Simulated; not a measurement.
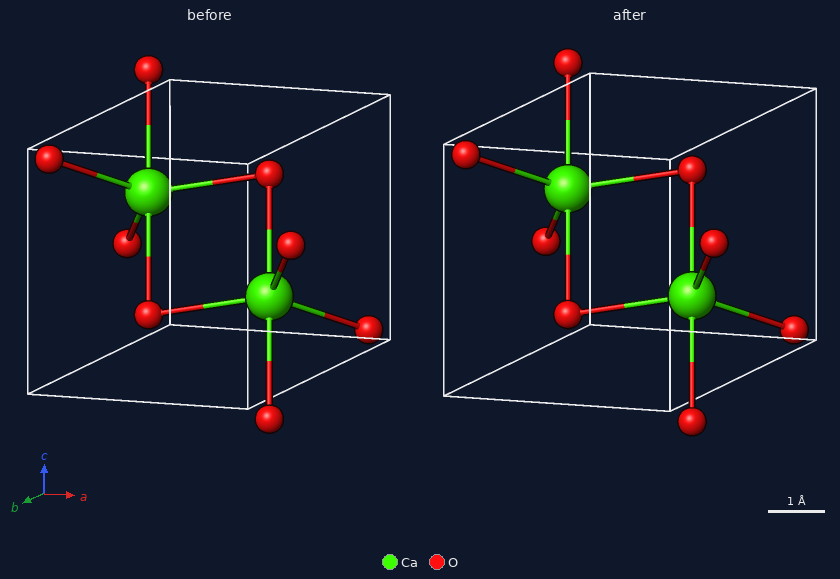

Left: a symmetric starting cell of CaO. Right: the same structure after one change, at the same scale. Style: ball-and-stick. Shown: the cell of the calculation, from a free direction.

Theory: DFT r2SCAN, scalar-relativistic, plane waves, PAW. Settings: plane-wave cutoff 500 eV; k-point mesh 9 × 9 × 6; occupations gaussian; smearing width 0.02 eV; no spin polarisation.

### Which change leads from the left to the right?

All lengths are scaled by +2.7 % (volume +8.4 %), the atoms keeping their fractional coordinates. No relaxation follows. The starting cell wasn't computed here and needn't be at equilibrium, so the pressure needn't be due to the change alone.

### And its effect?

Some distances before and after: Ca–O 2.392 → 2.457 Å, Ca–O 2.305 → 2.367 Å. The space group stays P6_3/mmc (No. 194). The pressure is −7.0 GPa (not all of it need come from the change, since the unchanged cell can be under pressure at this level too). The principal stresses (compression positive) are −7.5 GPa along c and −6.7 GPa across it. All forces vanish by symmetry.

Run time: the r2SCAN single point behind this (4 atoms in its input) needed 20 s of wall time on one thread (processor not recorded). The command was `dft run input.yaml --threads 1 --pin off --max-ram 1331MiB --backend cpu --events-out ev --progress --plain --runs-dir out`. The program was a development build.
